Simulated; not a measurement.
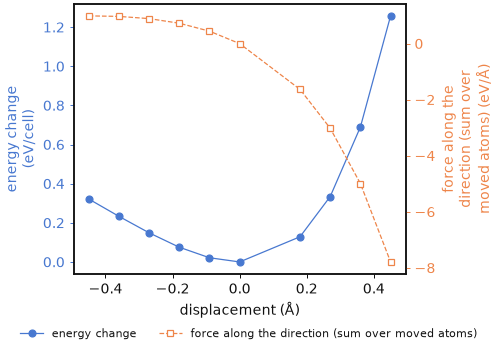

How it was computed, with an electronic-structure code: one atom of a crystal moved along a line, all else fixed, by plane-wave density functional theory with PAW datasets, free energies less that of the undisturbed cell; scalar-relativistic. Level: r2SCAN, no spin polarisation.

- wave cutoff: 500 eV
- k mesh: 6×6×4
- occupations: Gaussian
- smearing width: 0.05 eV
- k shift: (0, 0, 0) (mesh steps)
- start: relaxed
- moved atom: 1
- direction: (−0.8155, −0.4708, −0.3366) (Cartesian unit vector)

Structure:
```yaml
crystal:
  lattice:
    - [3.80672, 0.00000, 0.00000]
    - [-1.90336, 3.29672, 0.00000]
    - [0.00000, 0.00000, 6.24574]
  atoms:
    - { symbol: Zn, position: [0.33333, 0.66667, 0.00539] }
    - { symbol: Zn, position: [0.66667, 0.33333, 0.50539] }
    - { symbol: S, position: [0.33333, 0.66667, 0.37961] }
    - { symbol: S, position: [0.66667, 0.33333, 0.87961] }
```

Caption: Energy change and force along the direction (sum over moved atoms) against displacement for ZnS, space group P6_3mc (No. 186).

The energy rises on both sides of the starting structure, which is therefore the lowest of these points. The energy change is 0.32 eV/cell at displacement −0.45 Å and 1.26 eV/cell at 0.45 Å; the lowest computed point is at displacement 0.00 Å (0.00 eV/cell). The force along the direction (sum over moved atoms) falls from 0.99 eV/Å at displacement −0.45 Å to −7.79 eV/Å at 0.45 Å, and changes sign near 0.00 Å. The harmonic force constant k (E = k x²/2 near the start) is 6.04 eV/Å².

Cost: 10 of the runs behind this (r2SCAN single point; inputs of 4 atoms) needed 7.4 to 24 s of wall time each (median 17 s), on one thread of Intel Xeon at 2.7 GHz. Launch command: `dft run input.yaml --threads 1 --pin off --max-ram 2560MiB --backend cpu --events-out ev --progress --plain --runs-dir out`. The hosts were shared, so the times are rough. The program was a development build.
